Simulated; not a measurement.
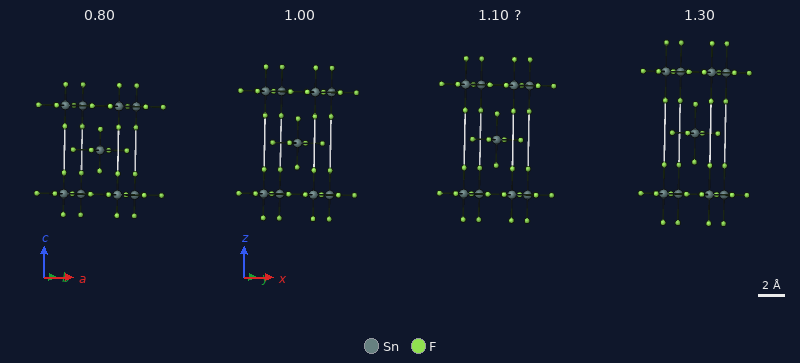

A scan of crystalline SnF4 (I4/mmm): the ratio of the cell's length along z to its lengths across, counted as 1 for the reference, is changed at fixed volume (a c/a path), with the atoms kept at their fractional coordinates. x, y and z are the Cartesian axes of the input. Style: ball-and-stick. Shown: the conventional cell (2 times the calculation's cell), along the b axis, with a slight tilt. Lengths and directions refer to the drawn axes.

Method: DFT r2SCAN, scalar-relativistic, plane waves, PAW. (plane-wave cutoff 500 eV; k-point mesh 10 × 10 × 10; occupations gaussian; smearing width 0.05 eV; no spin polarisation). Energies (free energies at the smearing named) are counted from the cell as listed in its source, which wasn't relaxed.

```
axial ratio over its reference value  ΔE (meV/atom)
                                0.80            660
                                0.85            328
                                0.92             79
                                0.96             18
                                1.00              0
                                1.05             26
                                1.10              ?
                                1.20            335
                                1.30            674
```

> Estimate the missing energy from the other rows, and compare with the calculation.

A straight line between the two neighbours gives 129 meV/atom. A cubic through the four nearest rows (1.00, 1.05, 1.20, 1.30) gives, with Lagrange weights, (−0.3333)(0) + (1.0667)(26) + (0.3333)(335) + (−0.0667)(674) = 94 meV/atom. The calculation gives 96 meV/atom, so the cubic is 2 meV/atom too low and the straight line 33 meV/atom too high, as the curve bends upwards here.

The whole profile:

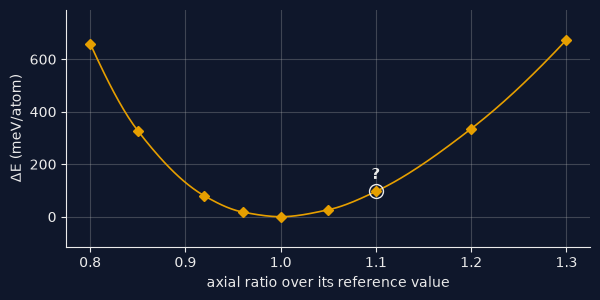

Time and hardware: 9 of the runs behind this (r2SCAN single point; inputs of 5 atoms) took 28 to 44 s of wall time each (median 29 s), on one thread of Arm Neoverse V1. Launch command: `dft run input.yaml --threads 1 --pin off --max-ram 2560MiB --backend cpu --events-out ev --progress --plain --runs-dir out`. The hosts were shared with other jobs. The program was a development build.
